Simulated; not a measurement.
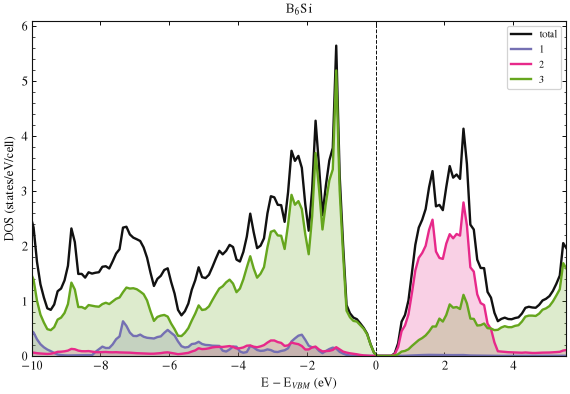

Density of states. Energies are counted from the top of the valence band. The partial curves are projected on Löwdin-orthogonalised atomic shells.

System: B6Si, space group Pm-3m, 7 atoms in the cell; cubic a = 4.130 Å.

Method: r2SCAN, built-in PAW, no spin polarisation, no spin-orbit coupling, 7×7×7 k mesh in the self-consistent step, 500 eV cutoff, Fermi-Dirac smearing of 0.05 eV.

### The numbered curves are projections. Which is which? The candidates: B p, Si p, Si s.

1 is Si s; 2 is Si p; 3 is B p.

### Metal or insulator, going by the density of states?

There is a gap; over the k points computed it is 0.55 eV.

The density of states comes from the program's own step for it, whose mesh and broadening can differ from those of the self-consistent step. Odd divisions of the mesh miss points on the zone boundary, where band edges often lie, so the gap on the mesh can be too wide. Forces of over 1 eV/Å show positions far from the minimum, so gaps and moduli don't describe the material at rest. The PAW data sets were made with another functional. LDA, GGA and most meta-GGA functionals understate gaps. The cell is at 4 GPa in this functional.

Time and hardware: the run behind this (7 atoms in its input) needed 5.5 s of wall time on 4 threads of Arm Neoverse V1, with a peak memory of 0.49 GiB. Launch command: `dft run input.yaml --threads 4 --pin off --max-ram 11264MiB --backend cpu --events-out ev --progress --plain --runs-dir out`. The host was shared with other jobs. The program was a development build.
